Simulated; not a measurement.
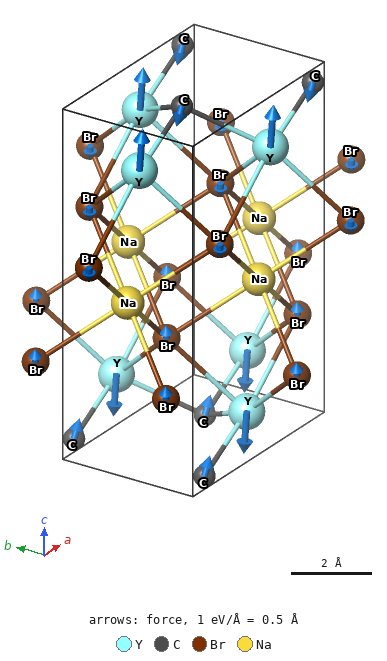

Starting geometry of crystalline NaY2C2Br2 (set up in C2/m) (coarse preliminary run) with the computed forces as blue arrows. The picture is a ball-and-stick view of the conventional cell (2 times the calculation's cell), seen from a free direction. Lengths and directions refer to the drawn axes.

Case: 1 Na put on empty site 1 of 1 host cells, relaxed.

Computed with DFT PBE+D3(BJ), scalar-relativistic, plane waves, PAW.

Input
```yaml
crystal:
  lattice:
    - [3.4572457264, -1.8770047161, -0.0024632453]
    - [3.4572457264, 1.8770047161, -0.0024632453]
    - [-1.6422661652, 0.0, 10.1651588404]
  atoms:
    - { symbol: "Y", position: [0.5898255211, 0.5898255211, 0.856161302] }
    - { symbol: "Y", position: [0.4101744789, 0.4101744789, 0.143838698] }
    - { symbol: C, position: [0.9121610067, 0.9121610067, 0.9623948449] }
    - { symbol: C, position: [0.0878389933, 0.0878389933, 0.0376051551] }
    - { symbol: Br, position: [0.2043062757, 0.2043062757, 0.6715618709] }
    - { symbol: Br, position: [0.7956937244, 0.7956937244, 0.3284381292] }
    - { symbol: Na, position: [0.5, 0.5, 0.5000000001] }
basis:
  ecutwfc: 420
kpoints:
  mp_grid: { grid: [6, 6, 2] }
hamiltonian:
  xc: pbe
  dispersion: d3bj
scf:
  occupations: { method: gaussian, width: 0.1 }
output:
  forces: true
  stress: true
  eigenvalues: true
relax:
  adjacent_minimum: "off"
  f_tol: 0.0325
  max_steps: 70
  cell: { stress_tol: 0.24 }
```

Run as
```bash
dft run input.yaml --threads 2 --pin off --max-ram 5120MiB --backend cpu --events-out ev --progress --plain --runs-dir out
```

### Is this structure relaxed? If not, where do the atoms go?

It isn't relaxed: the largest force vector, on Y atoms, is 2.35 eV/Å. The final displacements follow the starting forces only in part (cosine between the two patterns 0.66). The largest moves relative to the cell, 0.35 Å, are those of Y1 and Y2. Y2 goes roughly along [−1 0 −1]. By element the largest moves are Y 0.35 Å, Br 0.05 Å, C 0.05 Å. Na stays in place. Cell: a 6.914 → 7.398 Å (+7.0 %), b 3.754 → 3.698 Å (−1.5 %), c 10.297 → 10.579 Å (+2.7 %), β 99.2° → 95.8°. Volume +9.1 %. Near-neighbour distances that change, for instance: Y1–Br5 3.016 → 3.614 Å, Y1–Y2 3.886 → 3.500 Å, Y1–Br5 (another image) 2.871 → 3.040 Å, Y1–C4 2.650 → 2.482 Å. Among the angles between lasting bonds that change: Y2–C4–Y2 106.7° → 116.0°, Y2–C4–C3 78.2° → 69.2°, Y1–C4–Y2 102.7° → 95.0°. The space group stays C2/m (No. 12). After 9 accepted moves (11 points after the start) the energy has fallen by 99.3 meV per atom. Largest force component: 2.3 eV/Å at the start, 0.018 eV/Å at the end. Pressure: 2.02 GPa at the start and 0.14 GPa at the end. The line search rejected the trial step at point 9 of the run, counted from 0. At 1 point the geometry stayed and the basis and grid were re-selected for the new cell (energy shift of 1.5 meV per atom at most each time).

The PBE+D3(BJ) cell relaxation behind this (7 atoms in its input) took 52 s (wall time) on 2 threads of Arm Neoverse V1, with a peak memory of 0.48 GiB. The machine was shared with other jobs. The program was a development build.
